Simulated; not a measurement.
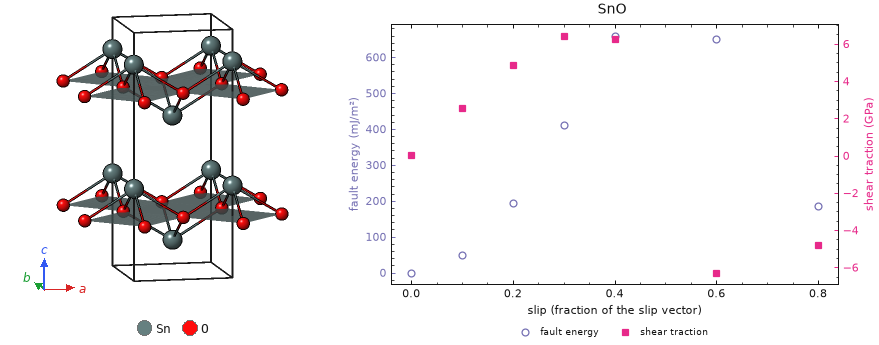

**Figure.** Fault energy and shear traction against slip for SnO, space group Cmce (No. 64). The cell is drawn beside the plot.

The highest fault energy among the points, a lower bound to the barrier to rigid slip along this vector, is 658 mJ/m² at slip 0.4; no local minimum, hence no metastable fault, shows among the points. The shear traction goes from 0.04 GPa at slip 0.0 to −4.79 GPa at 0.8, not monotonically, with a high of 6.41 GPa at 0.3 and a low of −6.28 GPa at 0.6.

Calculation: rigid slide of a crystal across a plane by tilting cell vector c, one fault a cell, unrelaxed, by plane-wave density functional theory with PAW datasets, free energies less that of the undisturbed cell; scalar-relativistic. Level: PBEsol, no spin polarisation.

- wave cutoff: 420 eV
- k mesh: 10×10×4
- occupations: Gaussian
- smearing width: 0.15 eV
- k shift: (0, 0, 0) (mesh steps)
- start: relaxed
- height of the cut: 0 (fraction of cell vector c)
- slip vector: (1, 0) (multiples of cell vectors a and b)

Starting cell:
```yaml
crystal:
  lattice:
    - [-2.69046, 2.69048, 0.00000]
    - [-2.69046, -2.69048, 0.00000]
    - [0.00000, 0.00000, 9.49482]
  atoms:
    - { symbol: Sn, position: [0.00081, 0.99919, 0.37136] }
    - { symbol: Sn, position: [0.99919, 0.00081, 0.87136] }
    - { symbol: Sn, position: [0.49919, 0.50081, 0.62864] }
    - { symbol: Sn, position: [0.50081, 0.49919, 0.12864] }
    - { symbol: O, position: [0.99922, 0.50078, 0.75000] }
    - { symbol: O, position: [0.00078, 0.49922, 0.25000] }
    - { symbol: O, position: [0.49922, 0.00078, 0.75000] }
    - { symbol: O, position: [0.50078, 0.99922, 0.25000] }
```

Time and hardware: 7 of the runs behind this (PBEsol single point; inputs of 8 atoms) needed 61 s to 1.8 min of wall time each (median 96 s), on 2 threads of AMD EPYC (Zen 3). Launch command: `dft run input.yaml --threads 2 --pin off --max-ram 5120MiB --backend cpu --events-out ev --progress --plain --runs-dir out`. The hosts were shared, so the times are rough. The program was a development build.
